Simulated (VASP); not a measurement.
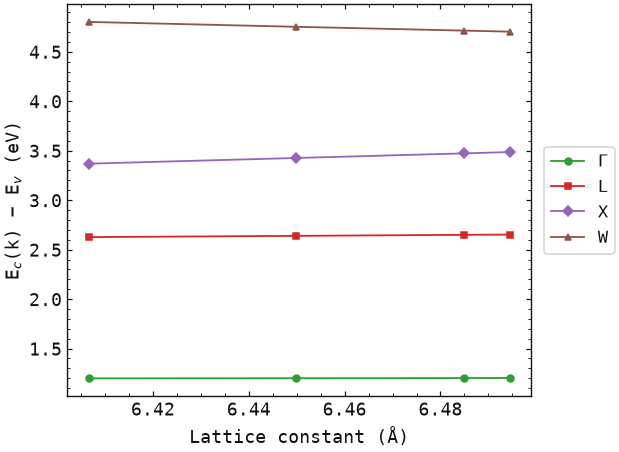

Lowest conduction level at each named k point, counted from the valence-band top at Γ.

System: zincblende AgI, space group F-43m, 2 atoms in the primitive cell. The cell is scaled uniformly. VASP 6.6.1; PBEsol, VASP PAW PBE potentials, release 64 (Ag, I), no spin polarisation, no spin-orbit coupling, 8×8×8 k mesh, 520 eV cutoff, Gaussian smearing of 0.05 eV.

**How does each level move from a = 6.407 Å to a = 6.495 Å?**

Γ stays within 0.01 eV, L stays within 0.03 eV, X rises by 0.12 eV and W falls by 0.10 eV.

**Which of these conduction levels is lowest, and does that change?**

The lowest is the one at Γ, over the whole range, so among these points the gap stays direct.

**What are the deformation potentials dE/d ln V?**

Straight lines against ln V have slopes of +0.1 eV at Γ, +0.6 eV at L, +2.9 eV at X and −2.4 eV at W.

The values:
```csv
cell,Γ (eV),L (eV),X (eV),W (eV)
a = 6.407 Å,1.20,2.63,3.37,4.80
a = 6.450 Å,1.20,2.64,3.43,4.75
a = 6.485 Å,1.20,2.65,3.47,4.71
a = 6.495 Å,1.20,2.65,3.49,4.70
```

The PAW data sets were made with another functional. Spin-orbit coupling is left out, which matters for I. LDA, GGA and most meta-GGA functionals understate gaps. The cell was derived from a database entry in an earlier step, so it needn't be the measured one.

Cost: 4 timed runs behind this (inputs of 2 atoms) needed 15 to 37 s of wall time each, on one MPI rank of AMD EPYC 9R45 (Zen 5). Launch command: `mpirun -np 1 vasp_std > vasp.out`. The hosts were shared with other jobs.
